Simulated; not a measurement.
Geometry optimisation.

Program: an electronic-structure code.

```
crystal:
  lattice:
    - [0.0, 2.2799909903, 2.2799909903]
    - [2.2799909903, 0.0, 2.2799909903]
    - [2.2799909903, 2.2799909903, 0.0]
  atoms:
    - { symbol: Nb, position: [0.0, 0.0, 0.0] }
    - { symbol: H, position: [0.25, 0.25, 0.25] }
basis:
  ecutwfc: 420
kpoints:
  mp_grid: { grid: [8, 8, 8] }
hamiltonian:
  xc: pbe
scf:
  occupations: { method: gaussian, width: 0.1 }
output:
  forces: true
  stress: true
  eigenvalues: true
relax:
  adjacent_minimum: "off"
  f_tol: 0.05
  max_steps: 60
  cell: { stress_tol: 0.5 }
```

Run as:
```bash
dft run input.yaml --threads 2 --pin off --max-ram 5120MiB --backend cpu --events-out ev --progress --plain --runs-dir out
```

Question: How does the optimisation go?

Answer: The optimisation met its thresholds at geometry 4, counting the start as the first. The energy fell by about 32 meV/atom from the first step to the last. Step 2 went uphill and was rejected by the line search. All forces vanish by symmetry, so only the cell moves. The volume shrinks from 11.9 to 11.0 Å³ per atom (−7 %), overshooting to 10.2 at step 2, as the pressure goes from −11 GPa to 0.2 GPa.

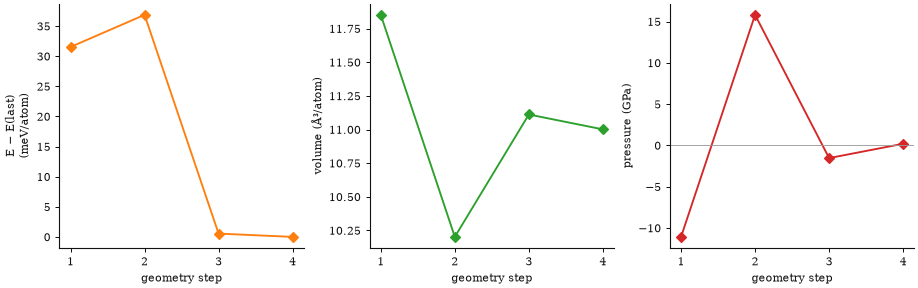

History of the run, step by step. Atoms and cell relax. A closing SCF on a freshly chosen basis isn't drawn.

Cost: a run of the PBE cell relaxation behind this (2 atoms in its input) took 3.3 s on 2 threads of Arm Neoverse V1, with a peak memory of 0.28 GiB. The host was shared, so the time is rough. The program was a development build.
